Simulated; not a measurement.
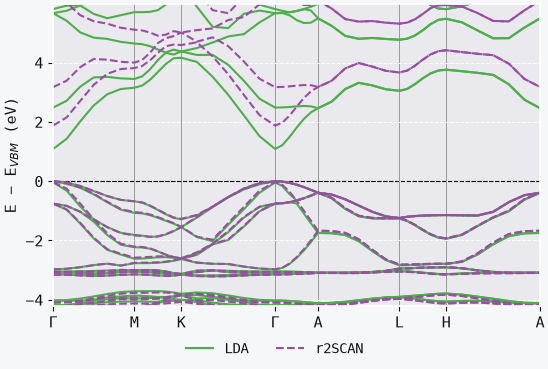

Band structures of wurtzite AgI, space group P6_3mc (No. 186), 4 atoms in the cell (a = 4.590 Å, c = 7.520 Å (hexagonal axes)), by two methods on the same cell. Each is counted from its own valence-band top.

What changes from one method to the other?

LDA gives a gap of 1.09 eV along the path and r2SCAN gives a gap of 1.88 eV along the path. Over the top 3 filled bands the two differ by 0.01 eV on average.

Settings. LDA: all-electron LAPW, no spin polarisation, no spin-orbit coupling, 7×7×4 k mesh, Fermi-Dirac smearing of 0.05 eV. r2SCAN: all-electron LAPW, no spin polarisation, no spin-orbit coupling, 7×7×4 k mesh, Fermi-Dirac smearing of 0.05 eV.

Spin-orbit coupling is left out, which matters for I. LDA, GGA and most meta-GGA functionals understate gaps.

Wall-clock times with 4 atoms in the input: LDA band structure, 46 s; r2SCAN band structure, 49 s. They ran on 2 threads of Arm Neoverse V2. Each time covers all that its run computed. The hosts were shared with other jobs. The program was a development build.
